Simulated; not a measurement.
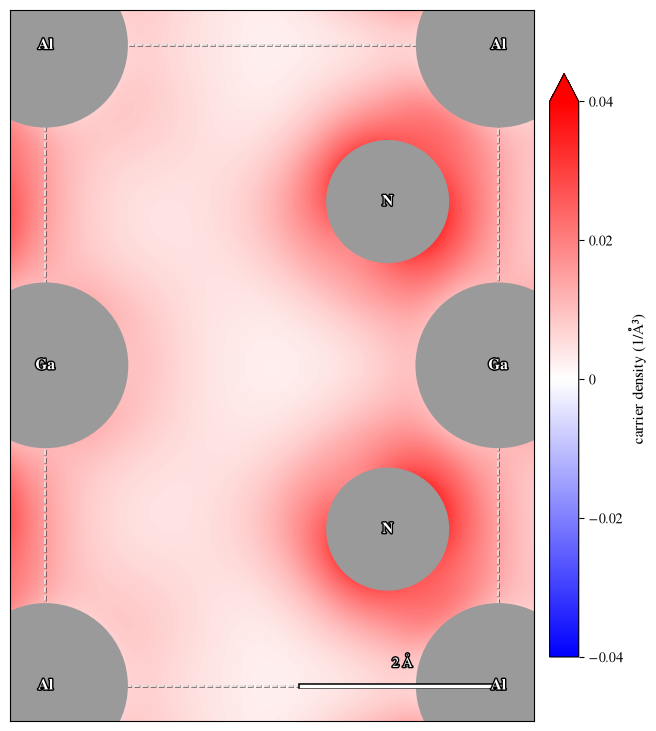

AlGa$_{3}$N$_{4}$. Where the hole sits when 0.2 electron is taken from the 8-atom cell of the calculation (uniform compensating background, atoms fixed); the change of density for each carrier, counted positive where the carrier is: a map on the (101) plane of the conventional cell, with grey discs over the atomic cores. Cores are masked to 0.8 Å (Al), 0.8 Å (Ga) and 0.6 Å (N).

Space group P-43m; the calculation finds a residual pressure of about 5 GPa at this fixed cell. The cell comes from a database of computed structures, not from a measurement.

The calculation used DFT PBE, scalar-relativistic, plane waves, PAW.

In a PAW calculation such maps are meaningful between the atoms, not at the nuclei.

> Describe the change of density.

Summed over atomic cells sized by the Bader volumes, the hole divides as N about 75 %, Ga about 25 % and Al little; the most favoured element is N, which fills 65 % of the volume.
Over the whole cell, outside the cores, it is densest at the edge of the masked core of N.
The counter-flow of charge adds up to under 0.1 e for each carrier.
These are shares of the net change, screening included; the states that take the carrier can be more concentrated.

Run times: 42 s (hole) and 42 s (base cell), on 2 threads of Intel(R) Xeon(R) Platinum 8488C (Sapphire Rapids), with other jobs on the host.
